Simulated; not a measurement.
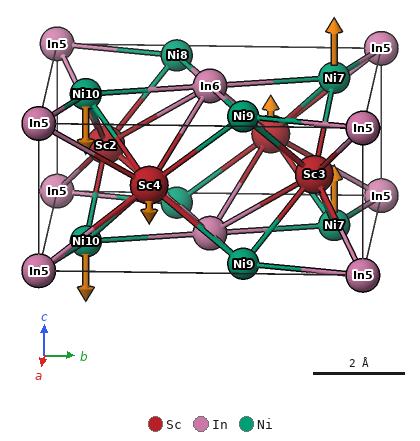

One vibrational mode of crystalline Sc₂InNi₂ at the zone centre. The orange arrows are the displacements of the atoms (eigenvector over the root of the mass), of arbitrary overall length and sign. A ball-and-stick model of the cell of the calculation, seen from a free direction.

All numbers below come from DFT PBE, scalar-relativistic, plane waves, PAW.

Input
```yaml
crystal:
  lattice:
    - [7.1802957788, 0.0, 0.0]
    - [0.0, 7.1802957788, 0.0]
    - [0.0, 0.0, 3.3601204042]
  atoms:
    - { symbol: Sc, position: [0.1686969133, 0.6686969133, 0.5] }
    - { symbol: Sc, position: [0.3313030867, 0.1686969133, 0.5] }
    - { symbol: Sc, position: [0.6686969133, 0.8313030867, 0.5] }
    - { symbol: Sc, position: [0.8313030867, 0.3313030867, 0.5] }
    - { symbol: In, position: [0.0, 0.0, 0.0] }
    - { symbol: In, position: [0.5, 0.5, 0.0] }
    - { symbol: Ni, position: [0.3760885156, 0.8760885156, 0.0] }
    - { symbol: Ni, position: [0.1239114844, 0.3760885156, 0.0] }
    - { symbol: Ni, position: [0.8760885156, 0.6239114844, 0.0] }
    - { symbol: Ni, position: [0.6239114844, 0.1239114844, 0.0] }
basis:
  ecutwfc: 420
kpoints:
  mp_grid: { grid: [6, 6, 12] }
hamiltonian:
  xc: pbe
scf:
  occupations: { method: fermi_dirac, width: 0.15 }
output:
  eigenvalues: true
phonons:
  method: dfpt
  eigenvectors: true
  qmesh: [1, 1, 2]
  temperatures: { t_max: 1000, t_step: 100 }
  qpath:
    path:
      - [[0.0, 0.0, 0.0], [0.0, 0.5, 0.0], [0.5, 0.5, 0.0], [0.0, 0.0, 0.0], [0.0, 0.0, 0.5], [0.0, 0.5, 0.5], [0.5, 0.5, 0.5], [0.0, 0.0, 0.5]]
      - [[0.0, 0.5, 0.0], [0.0, 0.5, 0.5]]
      - [[0.5, 0.5, 0.0], [0.5, 0.5, 0.5]]
    npoints: 8
```

Run as
```bash
dft run input.yaml --threads 4 --pin off --max-ram 8192MiB --backend cpu --events-out ev --progress --plain --runs-dir out
```

The frequencies depend somewhat on the k-mesh and the smearing.

Question: What mode is this, and where does it lie in the spectrum?

Answer: This is the E_g mode (doubly degenerate; one member of the set is drawn) at 3.92 THz, optical level 9 of 20, counted from below, Raman-active by symmetry. The In atoms stay at rest; atoms of one kind move against one another, with no net shift of any sublattice; the kinetic energy is shared as Ni 83 %, Sc 17 %.

Run time: the PBE phonon run behind this needed 15 min (wall time) on 4 threads of AMD EPYC 7R43 (Zen 3), with a peak memory of 4.9 GiB. The host was shared, so the time is rough. The program was a development build.
